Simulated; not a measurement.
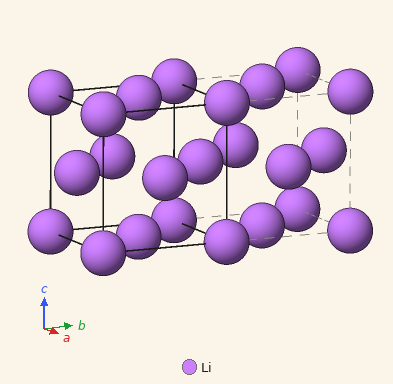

The figure gives a spheres-only picture of the atoms, viewed slightly off an axis. The solid frame is a single drawn cell (a repeat of the simulation cell) within a 1×2×1 block. Cell: a = 4.500 Å, b = 4.308 Å, c = 4.512 Å, α = 89.00°, β = 89.69°, γ = 91.58°.

Description:

The element is lithium. Strictly the space group is P-1 (No. 2, within 0.01 Å). It is a distorted form of a face-centred cubic structure, space group Fm-3m (No. 225) within 0.45 Å: face-centred cubic (Cu type). The cell holds four atoms.

The structure was taken from a structure as deposited in the Crystallography Open Database. The cell was then strained or its atoms displaced on purpose. An electronic-structure calculation with the program was run on it.

Time and hardware: the PBE single point behind this needed 5.5 s of wall time on one thread (processor not recorded). The program was a development build.
